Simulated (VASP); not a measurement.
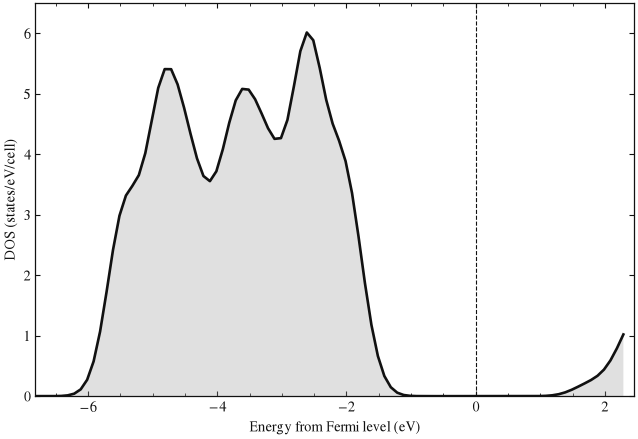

Density of states. Energies are counted from the Fermi level, put mid-gap where there is a gap. The DOS curve is built from the levels of the k mesh with Gaussians 0.55 eV wide, which also blur the band edges; ripples of that width can come from the mesh.

System: cubic perovskite-type SrZrO₃, space group Pm-3m, 5 atoms in the cell.

```xyz
5
Lattice="4.1321 0.0000 0.0000 0.0000 4.1321 0.0000 0.0000 0.0000 4.1321" Properties=species:S:1:pos:R:3 pbc="T T T"
Sr    2.0661    2.0661    2.0661
Zr    0.0000    0.0000    0.0000
O     0.0000    2.0661    0.0000
O     0.0000    0.0000    2.0661
O     2.0661    0.0000    0.0000
```

VASP 6.6.1; PBEsol, VASP PAW PBE potentials, release 64 (Sr_sv, Zr_sv, O), no spin polarisation, no spin-orbit coupling, 6×6×6 k mesh, 520 eV cutoff, Gaussian smearing of 0.02 eV.

Metal or insulator, going by the density of states?

Answer. There is a gap; over the k points computed it is 3.29 eV (indirect; the smallest direct gap on the k mesh is 3.56 eV).

The PAW data sets were made with another functional. LDA, GGA and most meta-GGA functionals understate gaps. SrZrO3 is cubic only at high temperature; at room temperature it is distorted. The cell was derived from a database entry in an earlier step, so it needn't be the measured one.

The PBEsol band structure behind this (5 atoms in its input) took 2.8 min of wall time on one MPI rank of Intel Xeon Platinum 8488C (Sapphire Rapids). Command: `mpirun -np 1 vasp_std > vasp.out`. The host was shared with other jobs.
